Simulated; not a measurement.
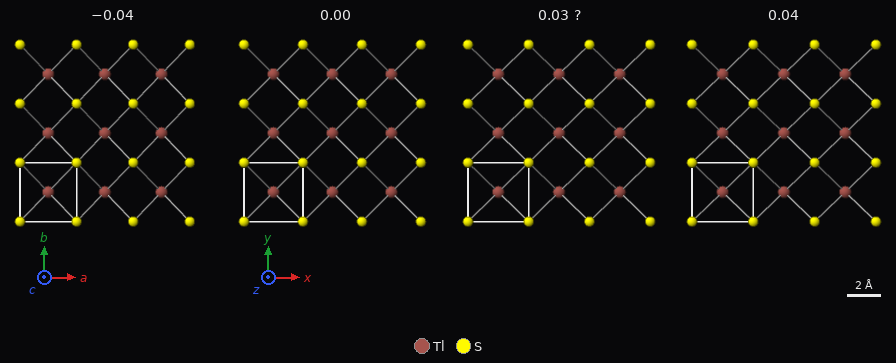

Solid TlS (Pm-3m): the cell is strained along x alone, with the atoms kept at their fractional coordinates. x, y and z are the Cartesian axes of the input. Style: ball-and-stick. Shown: the cell of the calculation, repeated 3 × 3 × 1 with one cell outlined, along the c axis.

Level of theory: DFT PBE+D3(BJ), scalar-relativistic, plane waves, PAW. Set-up: plane-wave cutoff 420 eV; k-point mesh 14 × 14 × 14; occupations gaussian; smearing width 0.15 eV; no spin polarisation. Energies (free energies at the smearing named) are counted from the cell as listed in its source, which wasn't relaxed.

| strain | energy change (meV/atom) |
| --- | --- |
| −0.040 | −2.2 |
| −0.030 | −3.5 |
| −0.020 | −3.4 |
| −0.010 | −2.3 |
| 0.000 | 0.0 |
| 0.010 | 3.3 |
| 0.020 | 7.5 |
| 0.030 | ? |
| 0.035 | 15.6 |
| 0.040 | 18.8 |

Fill in the missing row.

Answer. A straight line between the two neighbours gives 12.9 meV/atom. A cubic through the four nearest rows (0.010, 0.020, 0.035, 0.040) gives, with Lagrange weights, (−0.0667)(3.3) + (0.3333)(7.5) + (1.0667)(15.6) + (−0.3333)(18.8) = 12.7 meV/atom. The calculation gives 12.7 meV/atom, so the cubic is right to the digits shown and the straight line 0.2 meV/atom too high.

The whole profile:

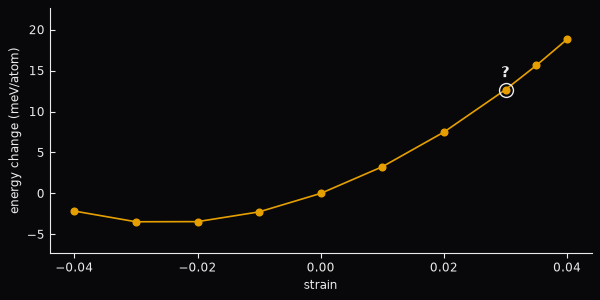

Cost: 10 of the runs behind this (PBE+D3(BJ) single point; inputs of 2 atoms) took 3.1 to 8.2 s of wall time each (median 6.9 s), on one thread (processor not recorded). Launch command: `dft run input.yaml --threads 1 --pin off --max-ram 1228MiB --backend cpu --events-out ev --progress --plain --runs-dir out`. The program was a development build.
